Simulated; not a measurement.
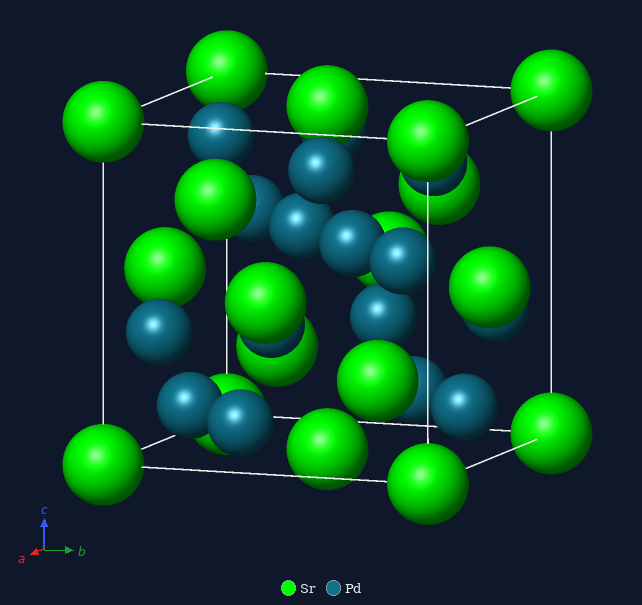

Shown here is a spheres-only view of the crystal, taken slightly off an axis. The parallelepiped is the conventional unit cell.

SrPd2, cubic Laves phase (C15, MgCu₂ type), space group Fd-3m (No. 227), a = 7.931 Å, b = 7.931 Å, c = 7.931 Å, α = 90.00°, β = 90.00°, γ = 90.00°. It derives from a structure as deposited in the Crystallography Open Database. Earlier steps of the study may have refined or changed the cell and positions. An electronic-structure calculation with the program was run on it.

This one geometry was computed with an electronic-structure code (DFT, plane waves, PAW) at four levels of theory: PBE, PBEsol, r2SCAN and PBE with spin-orbit coupling.

Which level gives the highest pressure at this volume, and what does that say about its equilibrium volume?

Answer. Highest: PBE (0.0 GPa) and PBE with spin-orbit coupling (0.0 GPa), which points to the largest equilibrium volume. Lowest, with the smallest volume: PBEsol (-4.9 GPa). Levels within 0.5 GPa of each other can't be told apart.

How does the band gap change with the level of theory?

Answer. All levels give a metal.

Collect the results in a table.

Answer.
| level | cutoff (eV) | k-mesh of the run's cell | gap (eV) | pressure (GPa) |
| --- | --- | --- | --- | --- |
| PBE | 420 | 8×8×8 | metal | 0.0 |
| PBEsol | 420 | 8×8×8 | metal | -4.9 |
| r2SCAN | 500 | 8×8×8 | metal | -2.4 |
| PBE with spin-orbit coupling | 420 | 8×8×8 | metal | 0.0 |

Gaps are taken on the k-mesh, the band path or extra points of each run.

Wall-clock times with 6 atoms in the input: PBEsol single point, 78 s; PBE single point, 79 s; r2SCAN single point, 2.3 min; PBE single point with spin-orbit coupling, 5.8 min. They ran on one thread of Arm Neoverse V1. Launch command: `dft run input.yaml --threads 1 --pin off --max-ram 2560MiB --backend cpu --events-out ev --progress --plain --runs-dir out`. The times give a sense of scale, and aren't a controlled comparison. The hosts were shared, so the times are rough. The program was a development build.
